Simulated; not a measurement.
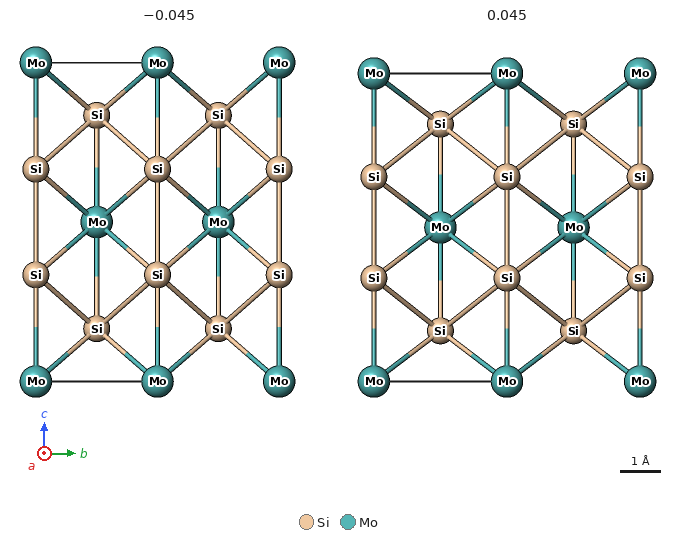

Solid Si2Mo (set up in I4/mmm), under biaxial strain in the a–b plane (c and atoms relaxed), with energies (extrapolated to zero smearing) counted from the relaxed crystal, which is the row at zero. The picture shows the first and the last member. A ball-and-stick model of the cell of the calculation, repeated 1 × 2 × 1 with one cell outlined, seen along the a axis.

Computed with an electronic-structure code: DFT PBEsol, scalar-relativistic, plane waves, PAW. Settings: plane-wave cutoff 420 eV; k-point mesh 12 × 12 × 6; occupations gaussian; smearing width 0.1 eV; no spin polarisation; force threshold 0.008 eV/Å.

```
strain  energy (meV/atom)  a (Å)  c (Å)
−0.045              92.48  3.047  7.986
 −0.03              40.23  3.094  7.923
−0.015                  ?      ?      ?
   0.0               0.00  3.190  7.821
 0.015               8.89  3.238  7.780
  0.03              34.65  3.286  7.745
 0.045              75.37  3.334  7.713
```

One row is withheld. What does the calculation give there?

Answer. A parabola through three neighbouring rows (−0.045, −0.03, 0.0) gives, with Lagrange weights, (−0.3333)(92.48) + (1.0000)(40.23) + (0.3333)(0.00) = 9.41 meV/atom. The calculation gives 9.95 meV/atom (a = 3.142 Å, c = 7.867 Å). The estimate is 0.54 meV/atom too low. From the first member to the last: Mo–Mo 3.047 → 3.334 Å, Si–Si 2.540 → 2.702 Å, Mo–Si 2.528 → 2.677 Å.

The whole series:

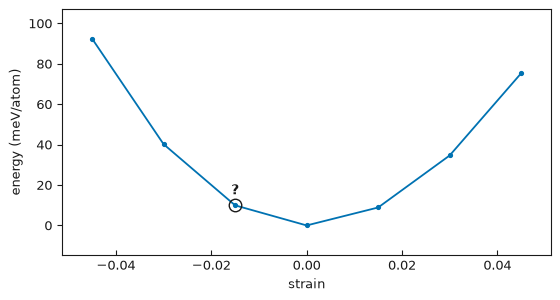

Whether another phase lies lower wasn't checked.

Wall-clock times with 6 atoms in the input, where recorded: PBEsol single point, 11 s on one thread of Intel Xeon Platinum 8375C (Ice Lake); PBEsol cell relaxation (6 runs), 59 s to 1.7 min each on one thread of Arm Neoverse V1. Launch command: `dft run input.yaml --threads 1 --pin off --max-ram 2560MiB --backend cpu --events-out ev --progress --plain --runs-dir out`. This isn't a like-for-like benchmark. The hosts were shared with other jobs. The program was a development build.
